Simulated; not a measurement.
Consider this structure.

```
In Sb
1.0
     5.95994    0.00000    0.00000
     0.00000    5.95994    0.00000
     0.00000    0.00000    5.95994
In Sb
4 4
Direct
  0.00000 0.00000 0.00000
  0.00000 0.50000 0.50000
  0.50000 0.00000 0.50000
  0.50000 0.50000 0.00000
  0.25000 0.25000 0.25000
  0.25000 0.75000 0.75000
  0.75000 0.25000 0.75000
  0.75000 0.75000 0.25000
```

Q: Work out the structure from the coordinates.

A: The formula is InSb. Space group: F-43m (No. 216). Lattice: face-centred cubic. The structure is of the kind named zinc blende (sphalerite type). The cell comprises 4 formula units: 4 In, 4 Sb. Each In atom has four Sb in a tetrahedral arrangement at 2.58 Å around it. Sb is coordinated by four In in a tetrahedral arrangement at 2.58 Å. The bonds build a three-dimensional framework.

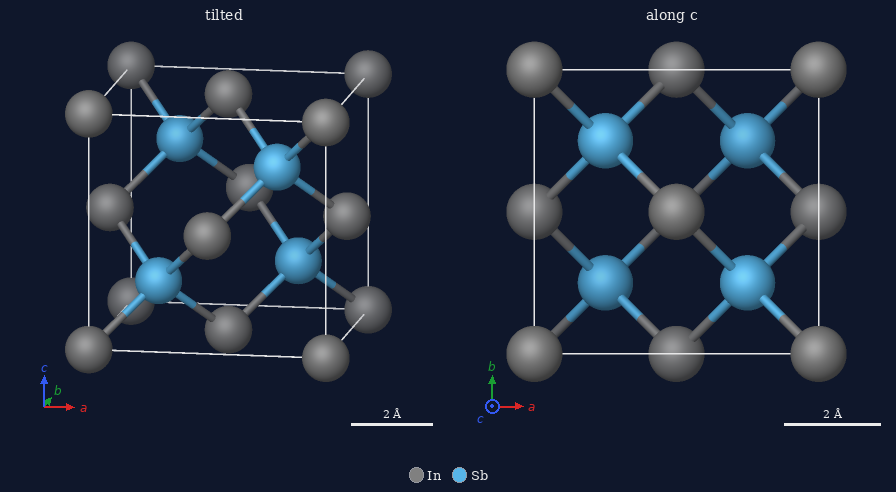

Crystal structure, ball-and-stick style, seen slightly off an axis and along the c axis. One conventional unit cell is outlined, and atoms on its boundary appear in each equivalent place.

The structure was taken from a structure as deposited in the Crystallography Open Database. The cell was then strained or its atoms displaced on purpose. The program was used for an electronic-structure calculation on it.

At this level of theory the cell isn't at rest (compressed, at 22 GPa), so its distances can differ from those at equilibrium, the more so the softer the solid.

Time and hardware: the PBEsol single point behind this (2 atoms in its input) took 4 s on one thread (processor not recorded). The program was a development build.
